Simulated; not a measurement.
Take the following structure.

```cif
data_structure
_symmetry_space_group_name_H-M 'P -3 m 1'
_symmetry_Int_Tables_number 164
_cell_length_a 3.6397
_cell_length_b 3.6397
_cell_length_c 6.0556
_cell_angle_alpha 90.000
_cell_angle_beta 90.000
_cell_angle_gamma 120.000
_cell_volume 69.47
loop_
_atom_site_label
_atom_site_type_symbol
_atom_site_symmetry_multiplicity
_atom_site_Wyckoff_symbol
_atom_site_fract_x
_atom_site_fract_y
_atom_site_fract_z
_atom_site_occupancy
Hf1 Hf 1 a 0.00000 0.00000 0.00000 1
S1 S 2 d 0.66667 0.33333 0.76395 1
```

Q: Give a crystallographic description of this input.

A: It has the composition HfS2. The lattice is primitive hexagonal and the space group P-3m1 (No. 164). The prototype is cadmium iodide (CdI₂, 1T) type. Atoms per cell: 3 (1 Hf, 2 S). The Hf atoms are each bonded to six S in an octahedral arrangement at 2.54 Å. S is linked to three Hf in a trigonal pyramidal arrangement at 2.54 Å. Some metal-metal contacts may not be counted. The contacts within bonding distance build HfS2 layers parallel to (001).

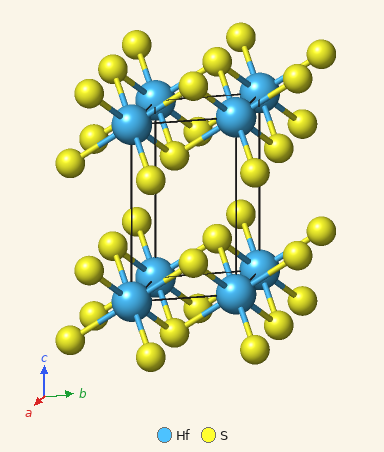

The figure gives a ball-and-stick picture of the atoms, viewed slightly off an axis. Lines trace the edges of the conventional unit cell. Atoms just outside the outline that bond to atoms inside are added.

The cell started as a structure listed in the Materials Project. The atoms were relaxed in a fixed cell with DFT PBEsol+D3(BJ), scalar-relativistic, plane waves, PAW.

Timing: the PBEsol+D3(BJ) relaxation behind this (3 atoms in its input) needed 15 s of wall time on one thread of Arm Neoverse V2, with a peak memory of 0.42 GiB. Command: `dft run input.yaml --threads 1 --pin off --max-ram 2560MiB --backend cpu --events-out ev --progress --plain --runs-dir out`. The host was shared, and the program was a development build.
